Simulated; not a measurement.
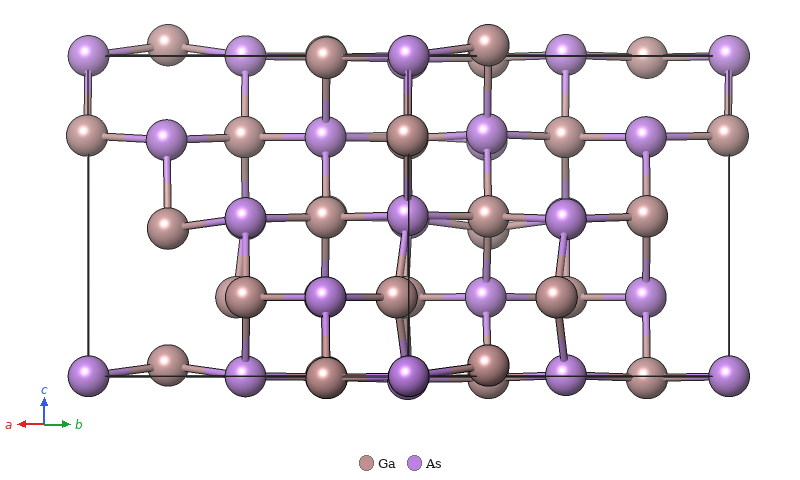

The image is a ball-and-stick drawing of a crystal, viewed along [110]. Atoms at the boundary of the simulation cell (the box) are drawn once for each face, edge or corner they touch.

The box has a = 9.952 Å, b = 9.952 Å, c = 9.952 Å, α = 109.47°, β = 109.47°, γ = 109.47°.

The composition is Ga$_{16}$As$_{15}$.

### How many neighbours does As have, and of what kind?

Four Ga in a distorted tetrahedral arrangement at about 2.5 to 2.6 Å.

### How do the bonded atoms link up through the crystal?

The bonds build a three-dimensional framework.

The initial geometry was a structure listed in the Materials Project, repeated into a supercell with a point defect put in. The atoms were relaxed in a fixed cell with DFT PBE, scalar-relativistic, plane waves, PAW.

Timing: the PBE relaxation behind this (31 atoms in its input) took 11 min of wall time on 8 threads of Arm Neoverse V2, with a peak memory of 7.4 GiB. The host was shared, and the program was a development build.
